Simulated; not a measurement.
```xyz
24
Lattice="12.3072 0.0000 0.0000 0.0000 3.7669 0.0000 -1.9283 0.0000 6.3290" Properties=species:S:1:pos:R:3 pbc="T T T"
Ti    4.3653    1.8835    1.8329
Ti   10.5189    0.0000    1.8329
Ti    1.8563    0.0000    1.7959
Ti    8.0099    1.8835    1.7959
Ti   -0.1400    0.0000    4.4961
Ti    6.0135    1.8835    4.4961
Ti    2.3690    1.8835    4.5331
Ti    8.5225    0.0000    4.5331
O     3.8886    0.0000    1.8569
O    10.0421    1.8835    1.8569
O     1.9846    0.0000    4.1297
O     8.1382    1.8835    4.1297
O     2.5998    1.8835    6.2992
O     8.7534    0.0000    6.2992
O     2.2407    1.8835    2.1993
O     8.3942    0.0000    2.1993
O     4.2206    1.8835    3.9874
O    10.3741    0.0000    3.9874
O     1.6254    0.0000    0.0298
O     7.7790    1.8835    0.0298
O     0.3367    1.8835    4.4720
O     6.4903    0.0000    4.4720
O     0.0047    0.0000    2.3416
O     6.1583    1.8835    2.3416
```

Space group C2/m; a structure from a database of computed crystals, not necessarily the ambient phase.

These are results of Kohn-Sham DFT of a periodic cell, revPBE, built-in PAW, not measurements.

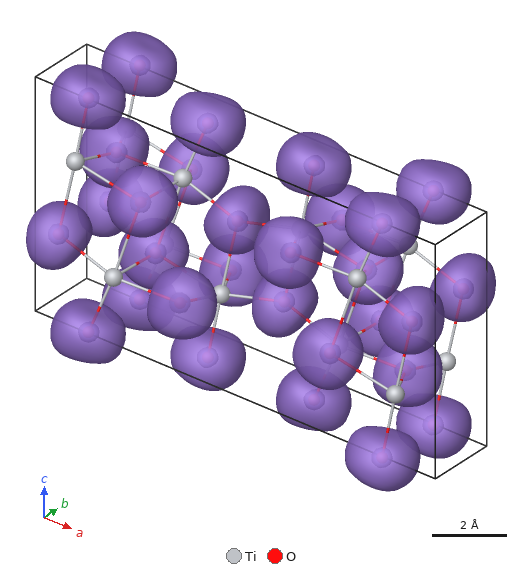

TiO2. Isosurface of the electron localisation function at 0.6 (purple), seen slightly off an axis. Core shells and regions of very low density are left out. Sticks mark near contacts.

### Identify the bonds, lone pairs and shells in this picture.

The ELF exceeds this value in 16 regions wrapped around O (the valence shell of each), counted in one cell of 24 atoms. Any copies at cell faces, edges or corners count once.

Values along the shortest contacts:
Ti–O (1.78 Å): the ELF peaks at about 0.80 in the valence shell of O, 0.5 Å from its nucleus, and is about 0.25 at the midpoint: no localised pair shows between them. Ti–O (1.86 Å): the ELF peaks at about 0.80 in the valence shell of O, 0.6 Å from its nucleus, and is about 0.25 at the midpoint (no localised pair shows between them).

Time and hardware: a run of the revPBE band structure behind this (12 atoms in its input) took 17 s of wall time on 4 threads of Arm Neoverse V1, with a peak memory of 0.95 GiB. Launch command: `dft run input.yaml --threads 4 --pin off --max-ram 11264MiB --backend cpu --events-out ev --progress --plain --runs-dir out`. The host was shared, so the time is rough. The program was a development build.
